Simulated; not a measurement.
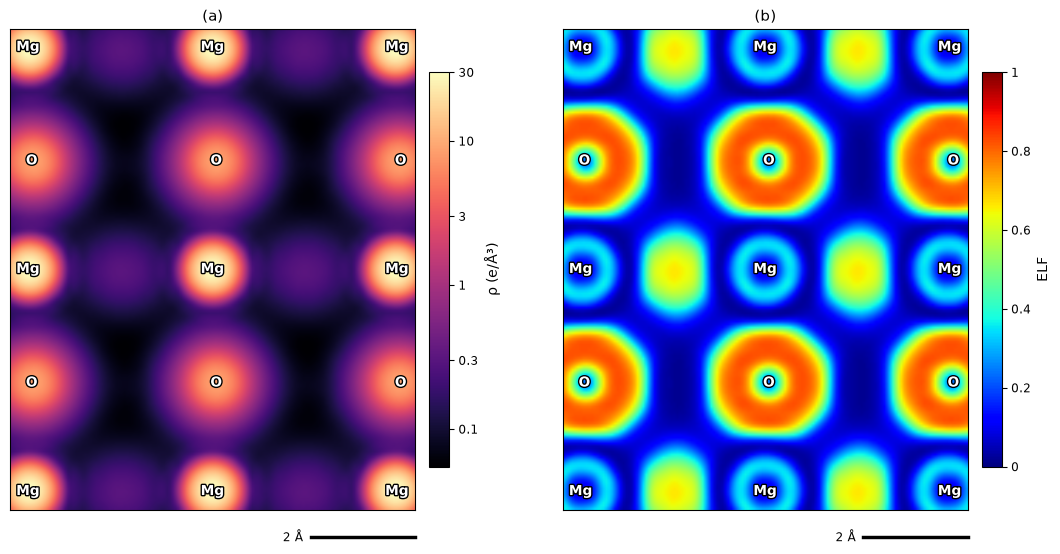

The picture shows: MgO. (a) valence pseudo-density; (b) electron localisation function on the (010) plane of the conventional cell.

Space group P-1; a cell that goes back to a database of computed crystals (as listed there, or changed since), not necessarily the ambient phase; not relaxed (largest force 0.7 eV/Å); PAW files of the earlier set (soft_1).

All numbers below come from an electronic-structure code, DFT PBE, scalar-relativistic, plane waves, PAW.

The density is the valence pseudo-density of a PAW calculation; it isn't the true density close to the nuclei.

```cif
data_structure
_symmetry_space_group_name_H-M 'P 1'
_symmetry_Int_Tables_number 1
_cell_length_a 3.5213
_cell_length_b 3.5213
_cell_length_c 4.2394
_cell_angle_alpha 90.000
_cell_angle_beta 90.000
_cell_angle_gamma 120.000
_cell_volume 45.52
loop_
_atom_site_label
_atom_site_type_symbol
_atom_site_fract_x
_atom_site_fract_y
_atom_site_fract_z
_atom_site_occupancy
Mg1 Mg 0.32160 0.66667 0.26163 1
Mg2 Mg 0.67840 0.33333 0.73837 1
O1 O 0.34173 0.66667 0.75010 1
O2 O 0.65827 0.33333 0.24990 1
```

Interpret the plot.

The plane passes through Mg and O nuclei. Mg–O (2.07 Å): ρ at the midpoint is about 0.36 e/Å³; the ELF peaks at about 0.85 in the valence shell of O, 0.7 Å from its nucleus, and is about 0.35 at the midpoint (a closed-shell, largely ionic contact). Mg–O (2.17 Å): ρ at the midpoint is about 0.29 e/Å³; the ELF peaks at about 0.85 in the valence shell of O, 0.7 Å from its nucleus, and is about 0.35 at the midpoint (a closed-shell, largely ionic contact). Between the atoms the lowest density in this plane is 0.05 e/Å³.

Metal or insulator at this level of theory?

It is gapped, with a Kohn–Sham gap of 3.3 eV on the k-point mesh (the band edges may lie off the mesh, which would make the gap smaller).

The PBE single point behind this (4 atoms in its input) took 35 s on one thread of Arm Neoverse N1, with a peak memory of 0.45 GiB. Launch command: `dft run input.yaml --threads 1 --pin off --max-ram 2048MiB --backend cpu --events-out ev --progress --plain --runs-dir out`. The host was shared, and the program was a development build.
